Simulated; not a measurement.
# Geometry relaxation, with input and output: BaTiO$_{3}$ (part 3 of 5)

The same run, continued: BaTiO$_{3}$ (slab, 20 atoms in the cell); DFT PBE, scalar-relativistic, plane waves, PAW, no spin polarisation; cutoff 420 eV, 7×5×1 k-mesh, Gaussian smearing of 0.05 eV. The structure derives from an entry of the Crystallography Open Database. It belongs to a series of runs on one base structure; here: (0 1 0) slab, atoms relaxed.

Geometry of the input (Å; fractional positions):
```
3.9724  0.0000  0.0000
0.0000  5.8318  0.0000
0.0000  0.0000  25.1655
O  0.5000  0.7348  0.2980
O  0.5000  0.2348  0.3019
Ba 0.0000  0.5116  0.3574
Ti 0.5000  0.0278  0.3574
O  0.0000  0.9873  0.3574
O  0.5000  0.2348  0.4129
O  0.5000  0.7348  0.4167
Ba 0.0000  0.0116  0.4722
Ti 0.5000  0.5278  0.4722
O  0.0000  0.4873  0.4722
O  0.5000  0.7348  0.5278
O  0.5000  0.2348  0.5316
Ba 0.0000  0.5116  0.5871
Ti 0.5000  0.0278  0.5871
O  0.0000  0.9873  0.5871
O  0.5000  0.2348  0.6426
O  0.5000  0.7348  0.6465
Ba 0.0000  0.0116  0.7020
Ti 0.5000  0.5278  0.7020
O  0.0000  0.4873  0.7020
```

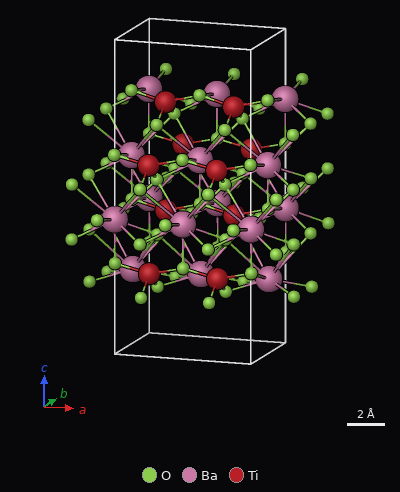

Figure 1. The geometry at step 6 of the log (ball-and-stick view of the 2 × 1 repeat of the cell, with the vacuum cut short, seen slightly off an axis; bonded neighbours outside the cell are drawn too).

Output, continued:
```
  k-point 2: bands = ["-55.7864", "-54.6071", "-53.2179", "-52.2437", "-32.3102", "-32.2055", "-31.9582", "-31.0755", "-31.0386", "-30.8113", "-29.7110", "-29.6174", "-29.4132", "-28.7264", "-28.5909", "-28.4462", "-24.9274", "-23.5092", "-22.1344", "-21.6092", "-16.3959", "-16.0532", "-15.7142", "-15.2877", "-14.7700", "-14.6311", "-13.8552", "-13.4837", "-13.1957", "-12.8194", "-12.3788", "-12.1158", "-10.0948", "-10.0350", "-9.7957", "-8.6376", "-8.6194", "-8.4428", "-7.3247", "-7.2621", "-7.0547", "-6.9950", "-6.6589", "-6.2358", "-3.0462", "-2.8895", "-2.1788", "-2.0627", "-1.9667", "-1.7964", "-1.7796", "-1.5282", "-1.4424", "-1.3824", "-1.1902", "-0.9441", "-0.8050", "-0.6323", "-0.4589", "-0.4458", "-0.3978", "-0.3151", "-0.1390", "0.0990", "0.4057", "0.5118", "0.6386", "0.8227", "0.9493", "0.9598", "1.0782", "1.2232", "1.3194", "1.4329", "1.5841", "1.8224", "1.9513", "2.6388", "2.6899", "2.7988", "3.6233", "3.6917", "4.0537", "4.4054", "4.7112", "4.9063", "5.0689", "5.4069", "5.5782", "5.7150", "6.0114", "6.2242", "6.3657", "6.4940", "6.6297", "6.9565", "7.0312", "7.1771", "7.2880", "7.3169"]
  k-point 11: bands = ["-55.7854", "-54.6062", "-53.2169", "-52.2427", "-32.3077", "-32.2030", "-32.0000", "-31.0730", "-31.0357", "-30.8559", "-29.7083", "-29.6148", "-29.4568", "-28.7233", "-28.5888", "-28.4881", "-24.8352", "-23.4218", "-22.0419", "-21.5068", "-16.3438", "-16.1234", "-15.5102", "-14.9605", "-14.8943", "-14.6902", "-13.6447", "-13.4689", "-13.3000", "-12.6694", "-12.4356", "-12.3274", "-10.2480", "-10.1782", "-10.0154", "-8.8457", "-8.7900", "-8.5958", "-7.4296", "-7.4004", "-7.2988", "-6.9715", "-6.8433", "-6.4735", "-3.1124", "-2.9159", "-2.8515", "-2.7629", "-2.2220", "-2.0239", "-1.8885", "-1.7008", "-1.5889", "-1.4360", "-1.0736", "-0.8887", "-0.5916", "-0.5802", "-0.4968", "-0.3956", "-0.3841", "-0.2602", "0.0382", "0.3564", "0.5077", "0.5483", "0.5890", "0.6573", "0.8298", "1.0101", "1.3196", "1.4144", "1.5742", "1.7096", "1.9329", "2.0054", "2.0904", "2.7518", "2.8276", "3.1943", "3.2824", "3.3277", "3.8784", "4.5036", "4.9077", "4.9769", "5.2415", "5.6269", "5.9336", "6.0822", "6.4151", "6.5284", "6.6442", "6.7195", "6.8843", "7.0297", "7.2458", "7.4008", "7.5313", "7.5827"]
--- Relaxed structure (24 steps of the walk, 24 accepted, 0 SCFs on fresh bases) ---
  F+E_penalty+E_count = -40633.85108396 eV   max|allowed force component| = 1.136e-2 eV/Å
  atoms:
    - { symbol: O, position: [0.5, 0.9484181071170172, 0.2761113962853895] }
    - { symbol: O, position: [0.5, 0.4161994695972781, 0.298951560746805] }
    - { symbol: Ba, position: [0.0, 0.6851745015747562, 0.28603978370740846] }
    - { symbol: Ti, position: [0.5, 0.1498348212941484, 0.32975202440688844] }
    - { symbol: O, position: [0.0, 1.0796819915659321, 0.34587223635406944] }
    - { symbol: O, position: [0.5, 0.2429875699401679, 0.4147371420604643] }
    - { symbol: O, position: [0.5, 0.7237924456013385, 0.41802659813753107] }
    - { symbol: Ba, position: [0.0, -0.011902846431412583, 0.44658662604640215] }
    - { symbol: Ti, position: [0.5, 0.48362995938981634, 0.45790641811124483] }
    - { symbol: O, position: [0.0, 0.46599715896531013, 0.4794897258419104] }
    - { symbol: O, position: [0.5, 0.6921157616690634, 0.5451753701026324] }
    - { symbol: O, position: [0.5, 0.1696083219660253, 0.5453820374800994] }
    - { symbol: Ba, position: [0.0, 0.43448843110699664, 0.5789339457327982] }
    - { symbol: Ti, position: [0.5, -0.06860658595609224, 0.5872170746305139] }
    - { symbol: O, position: [0.0, 0.9300851670524836, 0.6088795199138735] }
    - { symbol: O, position: [0.5, 0.18459356183271688, 0.6756894349304028] }
    - { symbol: O, position: [0.5, 0.6722943992365936, 0.6755277129622719] }
    - { symbol: Ba, position: [0.0, -0.07114190804016086, 0.7081047884282093] }
    - { symbol: Ti, position: [0.5, 0.4286691619301246, 0.7164397073031818] }
    - { symbol: O, position: [0.0, 0.42896051018789694, 0.7393280178179022] }
```

Trajectory as extended XYZ (Å, eV, eV/Å), 24 frames, from step=1 to step=24:
```
20
Lattice="3.9724 0.0000 0.0000 0.0000 5.8318 0.0000 0.0000 0.0000 25.1655" Properties=species:S:1:pos:R:3:forces:R:3 step=1 energy=-40627.70491
O     1.9862    4.2850    7.5000    0.0000   0.7990   1.5464
O     1.9862    1.3691    7.5971    0.0000  -0.7346   1.6128
Ba    0.0000    2.9835    8.9938    0.0000   0.0578  -1.9997
Ti    1.9862    0.1622    8.9938    0.0000  -0.4840  -3.6306
O     0.0000    5.7577    8.9938    0.0000  -0.0470   0.9481
O     1.9862    1.3691   10.3906    0.0000   0.7712   1.4400
O     1.9862    4.2850   10.4876    0.0000  -0.5505   1.2921
Ba    0.0000    0.0676   11.8844    0.0000  -0.0172  -0.9248
Ti    1.9862    3.0781   11.8844    0.0000  -0.0961  -2.0678
O     0.0000    2.8418   11.8844    0.0000   0.0058   0.5938
O     1.9862    4.2850   13.2811    0.0000   0.5444   1.2832
O     1.9862    1.3691   13.3782    0.0000  -0.3734   1.0985
Ba    0.0000    2.9835   14.7749    0.0000   0.0031  -0.9978
Ti    1.9862    0.1622   14.7749    0.0000  -0.2873  -2.2112
O     0.0000    5.7577   14.7749    0.0000   0.0183   0.8393
O     1.9862    1.3691   16.1717    0.0000   0.2384   1.7169
O     1.9862    4.2850   16.2688    0.0000  -0.1447   1.7125
Ba    0.0000    0.0676   17.6655    0.0000  -0.0004  -0.7065
Ti    1.9862    3.0781   17.6655    0.0000   0.1044  -2.9875
O     0.0000    2.8418   17.6655    0.0000   0.1928   1.4411
20
Lattice="3.9724 0.0000 0.0000 0.0000 5.8318 0.0000 0.0000 0.0000 25.1655" Properties=species:S:1:pos:R:3:forces:R:3 step=2 energy=-40629.34785
O     1.9862    4.3197    7.6028    0.0000   1.0222   1.3848
O     1.9862    1.3852    7.6400    0.0000  -0.5442   1.1663
Ba    0.0000    2.9886    8.7976    0.0000  -0.0255  -1.3121
Ti    1.9862    0.1548    8.9627    0.0000  -0.6627  -3.0355
O     0.0000    5.7524    9.0566    0.0000   0.0505   0.6316
O     1.9862    1.3570   10.4133    0.0000   0.8623   1.4128
O     1.9862    4.2933   10.5187    0.0000  -0.6876   1.2155
Ba    0.0000    0.0660   11.7993    0.0000   0.0069  -0.7206
Ti    1.9862    3.0743   11.8705    0.0000  -0.2232  -2.6149
O     0.0000    2.8408   11.9200    0.0000   0.0232   0.5755
O     1.9862    4.2706   13.3120    0.0000   0.8021   1.4622
O     1.9862    1.3849   13.4072    0.0000  -0.5050   1.1201
Ba    0.0000    2.9841   14.6851    0.0000   0.0276  -0.7955
Ti    1.9862    0.1541   14.7519    0.0000  -0.5006  -2.3183
O     0.0000    5.7559   14.8283    0.0000   0.0615   0.5988
O     1.9862    1.3156   16.2212    0.0000   0.9615   1.9272
O     1.9862    4.3416   16.3094    0.0000  -0.5176   1.4462
Ba    0.0000    0.0665   17.5986    0.0000  -0.1120  -0.5861
Ti    1.9862    3.0439   17.5744    0.0000  -0.1332  -2.3251
O     0.0000    2.8487   17.7612    0.0000   0.0948   0.7673
20
Lattice="3.9724 0.0000 0.0000 0.0000 5.8318 0.0000 0.0000 0.0000 25.1655" Properties=species:S:1:pos:R:3:forces:R:3 step=3 energy=-40631.61011
O     1.9862    4.4315    7.7615    0.0000   0.2888   0.4802
O     1.9862    1.3842    7.6965    0.0000   0.7896  -0.2879
Ba    0.0000    2.9894    8.6233    0.0000  -0.2213  -0.8819
Ti    1.9862    0.1252    8.8557    0.0000  -0.8883  -1.0398
O     0.0000    5.7507    9.1038    0.0000   0.2235   0.5603
O     1.9862    1.3876   10.4822    0.0000   1.0797   1.4298
O     1.9862    4.2638   10.5760    0.0000   0.7511  -0.2705
Ba    0.0000    0.0668   11.6998    0.0000   0.1246  -0.5014
Ti    1.9862    3.0577   11.7663    0.0000  -2.0916  -1.2658
O     0.0000    2.8407   11.9545    0.0000   0.2148   0.6757
O     1.9862    4.3053   13.3970    0.0000   0.9495   1.2224
O     1.9862    1.3645   13.4699    0.0000   0.4223   0.2304
Ba    0.0000    2.9887   14.5768    0.0000   0.1872  -0.6252
Ti    1.9862    0.1327   14.6741    0.0000  -1.9187  -1.2066
O     0.0000    5.7589   14.8800    0.0000   0.3064   0.6082
O     1.9862    1.3509   16.3578    0.0000   0.3930   0.5176
O     1.9862    4.3403   16.3926    0.0000   0.9610  -0.3064
Ba    0.0000    0.0466   17.5176    0.0000  -0.0924  -0.0696
Ti    1.9862    2.9701   17.4183    0.0000  -1.5481   0.6393
O     0.0000    2.8426   17.8272    0.0000   0.0682   0.0950
20
Lattice="3.9724 0.0000 0.0000 0.0000 5.8318 0.0000 0.0000 0.0000 25.1655" Properties=species:S:1:pos:R:3:forces:R:3 step=4 energy=-40632.95011
O     1.9862    4.4991    7.8402    0.0000  -1.2113  -1.3974
O     1.9862    1.4632    7.6661    0.0000   0.5656  -0.4317
Ba    0.0000    2.9734    8.4244    0.0000   0.1670  -0.2817
Ti    1.9862    0.1181    8.7563    0.0000   0.0757   0.9394
O     0.0000    5.7811    9.1556    0.0000   0.6458  -0.0324
O     1.9862    1.4940   10.6172    0.0000  -0.0729  -0.3462
O     1.9862    4.2902   10.5679    0.0000   0.6798  -0.0887
Ba    0.0000    0.0932   11.6120    0.0000  -0.3456   0.0558
Ti    1.9862    2.9636   11.6551    0.0000  -0.7569  -0.2723
O     0.0000    2.8395   12.0144    0.0000   0.4234   0.3606
O     1.9862    4.3661   13.5110    0.0000   0.3891  -0.0094
O     1.9862    1.3604   13.5103    0.0000   0.6757  -0.2135
Ba    0.0000    3.0185   14.4749    0.0000  -0.4810   0.2009
Ti    1.9862    0.0102   14.5805    0.0000  -0.9383   0.2348
O     0.0000    5.7550   14.9586    0.0000   0.2860   0.3141
O     1.9862    1.3291   16.4545    0.0000   0.2606   0.0092
O     1.9862    4.3715   16.4418    0.0000  -0.6046   0.6192
Ba    0.0000    0.0198   17.5015    0.0000  -0.4738  -0.0457
Ti    1.9862    2.8476   17.3892    0.0000   0.6322   0.2611
O     0.0000    2.8047   17.8993    0.0000   0.0838   0.1244
20
Lattice="3.9724 0.0000 0.0000 0.0000 5.8318 0.0000 0.0000 0.0000 25.1655" Properties=species:S:1:pos:R:3:forces:R:3 step=5 energy=-40633.37547
O     1.9862    4.4746    7.6474    0.0000   0.8251  -0.0181
O     1.9862    1.5394    7.5998    0.0000  -0.8100   0.2510
Ba    0.0000    3.0200    8.2450    0.0000   0.1109  -0.1312
Ti    1.9862    0.1184    8.6634    0.0000  -0.3499  -0.6464
O     0.0000    5.8485    9.1078    0.0000   0.3382  -0.3523
O     1.9862    1.4993   10.5610    0.0000  -0.1879  -0.4037
O     1.9862    4.3352   10.5446    0.0000  -0.2013   0.2581
Ba    0.0000    0.0667   11.5560    0.0000  -0.3514   0.1489
Ti    1.9862    2.9206   11.5928    0.0000   0.4409  -0.1507
O     0.0000    2.8605   12.0463    0.0000   0.2447  -0.0492
O     1.9862    4.3824   13.5591    0.0000  -0.1519  -0.3517
O     1.9862    1.3829   13.5480    0.0000  -0.3813   0.2904
Ba    0.0000    2.9647   14.4910    0.0000  -0.5867   0.2376
Ti    1.9862   -0.0444   14.6110    0.0000   1.0385   0.0673
O     0.0000    5.7525   15.0386    0.0000   0.0128   0.1427
O     1.9862    1.3474   16.5662    0.0000  -0.0831  -0.2604
O     1.9862    4.3205   16.5882    0.0000   0.7311  -0.7019
Ba    0.0000   -0.0525   17.5422    0.0000   0.0425   0.2191
Ti    1.9862    2.8500   17.5004    0.0000  -0.8012   1.3048
O     0.0000    2.8113   18.0219    0.0000   0.1208   0.1464
20
Lattice="3.9724 0.0000 0.0000 0.0000 5.8318 0.0000 0.0000 0.0000 25.1655" Properties=species:S:1:pos:R:3:forces:R:3 step=6 energy=-40633.65081
O     1.9862    4.5412    7.4614    0.0000   0.0332  -0.1272
O     1.9862    1.5127    7.5197    0.0000   0.1993  -0.3578
Ba    0.0000    3.0717    8.0530    0.0000  -0.1894  -0.0537
Ti    1.9862    0.1074    8.5406    0.0000   0.1109   0.2566
O     0.0000    5.8959    8.9928    0.0000  -0.1405  -0.1837
O     1.9862    1.4863   10.4735    0.0000   0.4909   0.4122
O     1.9862    4.3317   10.5165    0.0000  -0.0879  -0.1050
Ba    0.0000    0.0083   11.4824    0.0000   0.0130   0.1109
Ti    1.9862    2.9164   11.5449    0.0000  -0.4841  -0.3198
O     0.0000    2.8817   12.0407    0.0000   0.0661  -0.1114
O     1.9862    4.3870   13.6058    0.0000   0.3582   0.2042
O     1.9862    1.3679   13.5860    0.0000  -0.0320  -0.0027
Ba    0.0000    2.8593   14.5211    0.0000   0.3230   0.1125
Ti    1.9862   -0.0120   14.6731    0.0000  -0.8234  -0.2315
O     0.0000    5.7693   15.1323    0.0000   0.1936   0.1029
O     1.9862    1.3495   16.6769    0.0000   0.4675   0.1549
O     1.9862    4.3248   16.7015    0.0000  -0.4596   0.2743
Ba    0.0000   -0.0556   17.6510    0.0000  -0.1311  -0.0699
Ti    1.9862    2.8355   17.6715    0.0000   0.0822  -0.2667
O     0.0000    2.8189   18.1863    0.0000   0.0085   0.2013
20
Lattice="3.9724 0.0000 0.0000 0.0000 5.8318 0.0000 0.0000 0.0000 25.1655" Properties=species:S:1:pos:R:3:forces:R:3 step=7 energy=-40633.75352
O     1.9862    4.5606    7.3662    0.0000   0.0626  -0.0618
O     1.9862    1.5080    7.4331    0.0000   0.0926  -0.2128
Ba    0.0000    3.0627    7.8532    0.0000  -0.0746   0.0712
Ti    1.9862    0.1072    8.4679    0.0000   0.0382   0.1312
O     0.0000    5.8853    8.9331    0.0000  -0.0799  -0.1769
O     1.9862    1.4714   10.4697    0.0000   0.1789   0.1446
O     1.9862    4.3059   10.4797    0.0000  -0.0731  -0.0490
Ba    0.0000   -0.0214   11.4297    0.0000   0.0127   0.0407
Ti    1.9862    2.8940   11.5140    0.0000  -0.1579  -0.1827
O     0.0000    2.8885   12.0375    0.0000   0.0008  -0.0419
O     1.9862    4.4020   13.6294    0.0000   0.1602   0.0781
O     1.9862    1.3708   13.6227    0.0000  -0.0718   0.0039
Ba    0.0000    2.8741   14.5259    0.0000   0.1412   0.0813
Ti    1.9862   -0.0218   14.6912    0.0000  -0.2811   0.0847
O     0.0000    5.7915   15.2034    0.0000   0.0513  -0.1259
O     1.9862    1.3828   16.7813    0.0000   0.1963  -0.0512
O     1.9862    4.3121   16.7918    0.0000  -0.2061   0.0099
Ba    0.0000   -0.0575   17.6956    0.0000  -0.0555   0.0561
Ti    1.9862    2.8453   17.7732    0.0000   0.0574   0.1616
O     0.0000    2.8364   18.3323    0.0000   0.0076   0.0352
20
Lattice="3.9724 0.0000 0.0000 0.0000 5.8318 0.0000 0.0000 0.0000 25.1655" Properties=species:S:1:pos:R:3:forces:R:3 step=8 energy=-40633.78294
O     1.9862    4.6235    7.2553    0.0000   0.1227   0.1751
O     1.9862    1.5780    7.3027    0.0000   0.0321   0.1435
Ba    0.0000    3.1357    7.8602    0.0000  -0.0079  -0.2226
Ti    1.9862    0.1861    8.3484    0.0000  -0.1069  -0.4432
O     0.0000    5.9161    8.8046    0.0000  -0.0023   0.2602
O     1.9862    1.3915   10.4321    0.0000   0.0482   0.0414
O     1.9862    4.2012   10.3862    0.0000  -0.1563   0.1755
Ba    0.0000   -0.1036   11.3316    0.0000   0.0010   0.0752
Ti    1.9862    2.8150   11.4597    0.0000   0.0840   0.0380
O     0.0000    2.8323   12.0165    0.0000  -0.0025  -0.2198
O     1.9862    4.4033   13.6780    0.0000   0.0266  -0.0229
O     1.9862    1.3518   13.6972    0.0000  -0.1092  -0.0477
Ba    0.0000    2.8647   14.5292    0.0000   0.0103   0.1500
Ti    1.9862   -0.0477   14.7633    0.0000   0.0935  -0.1859
O     0.0000    5.7894   15.2658    0.0000  -0.0398   0.0374
O     1.9862    1.4382   16.8720    0.0000   0.0941   0.0896
O     1.9862    4.3223   16.8995    0.0000  -0.0348  -0.0098
Ba    0.0000   -0.0360   17.7719    0.0000   0.0033  -0.0157
Ti    1.9862    2.8725   17.8993    0.0000  -0.0652  -0.0708
O     0.0000    2.8637   18.4574    0.0000   0.0087   0.0523
20
Lattice="3.9724 0.0000 0.0000 0.0000 5.8318 0.0000 0.0000 0.0000 25.1655" Properties=species:S:1:pos:R:3:forces:R:3 step=9 energy=-40633.80687
O     1.9862    4.6536    7.2126    0.0000   0.0150   0.0569
O     1.9862    1.5911    7.2872    0.0000   0.0235   0.0665
Ba    0.0000    3.1502    7.7376    0.0000  -0.0010  -0.0193
Ti    1.9862    0.1910    8.3229    0.0000   0.0504  -0.0439
O     0.0000    5.9166    8.8102    0.0000  -0.0362   0.0046
O     1.9862    1.3913   10.4410    0.0000  -0.1117  -0.0656
O     1.9862    4.1966   10.4138    0.0000  -0.0179   0.0357
Ba    0.0000   -0.1037   11.3412    0.0000  -0.0506  -0.0653
Ti    1.9862    2.8053   11.4708    0.0000   0.1688   0.0184
O     0.0000    2.8269   12.0187    0.0000  -0.0306   0.0239
O     1.9862    4.3961   13.6782    0.0000  -0.0398   0.0093
O     1.9862    1.3382   13.6854    0.0000  -0.0075   0.0001
Ba    0.0000    2.8581   14.5417    0.0000   0.0064  -0.0172
Ti    1.9862   -0.0540   14.7521    0.0000   0.0411  -0.0505
O     0.0000    5.7846   15.2721    0.0000  -0.0150   0.0123
O     1.9862    1.4467   16.9139    0.0000  -0.0474  -0.0211
O     1.9862    4.3081   16.9144    0.0000   0.0194  -0.0203
Ba    0.0000   -0.0454   17.7736    0.0000   0.0369   0.0218
Ti    1.9862    2.8756   17.9348    0.0000  -0.0290   0.0783
O     0.0000    2.8710   18.5086    0.0000   0.0254  -0.0276
20
Lattice="3.9724 0.0000 0.0000 0.0000 5.8318 0.0000 0.0000 0.0000 25.1655" Properties=species:S:1:pos:R:3:forces:R:3 step=10 energy=-40633.81083
O     1.9862    4.6813    7.2053    0.0000  -0.0142   0.0118
O     1.9862    1.6208    7.2968    0.0000   0.0033   0.0463
Ba    0.0000    3.1774    7.7259    0.0000   0.0029  -0.0162
Ti    1.9862    0.2122    8.3202    0.0000   0.0982  -0.0050
O     0.0000    5.9240    8.8056    0.0000  -0.0340  -0.0035
O     1.9862    1.3815   10.4439    0.0000  -0.0798  -0.0482
O     1.9862    4.1863   10.4069    0.0000   0.0084   0.0110
Ba    0.0000   -0.1208   11.3298    0.0000   0.0324  -0.0237
Ti    1.9862    2.8014   11.4689    0.0000  -0.0120   0.0191
O     0.0000    2.8172   12.0168    0.0000   0.0139   0.0226
O     1.9862    4.3843   13.6790    0.0000  -0.0373  -0.0101
O     1.9862    1.3275   13.6801    0.0000  -0.0136   0.0306
Ba    0.0000    2.8520   14.5399    0.0000  -0.0214  -0.0115
Ti    1.9862   -0.0624   14.7484    0.0000   0.0660  -0.0176
O     0.0000    5.7770   15.2748    0.0000  -0.0140  -0.0061
O     1.9862    1.4429   16.9215    0.0000  -0.0356  -0.0126
O     1.9862    4.3018   16.9244    0.0000   0.0004   0.0010
Ba    0.0000   -0.0459   17.7792    0.0000  -0.0059  -0.0018
Ti    1.9862    2.8694   17.9458    0.0000   0.0470   0.0261
O     0.0000    2.8702   18.5174    0.0000  -0.0048  -0.0122
```

The PBE relaxation behind this (20 atoms in its input) took 31 min of wall time on 2 threads of Arm Neoverse V2, with a peak memory of 1.4 GiB. The command was `dft run input.yaml --threads 2 --pin off --max-ram 5120MiB --backend cpu --events-out ev --progress --plain --runs-dir out`. The host was shared with other jobs. The program was a development build.
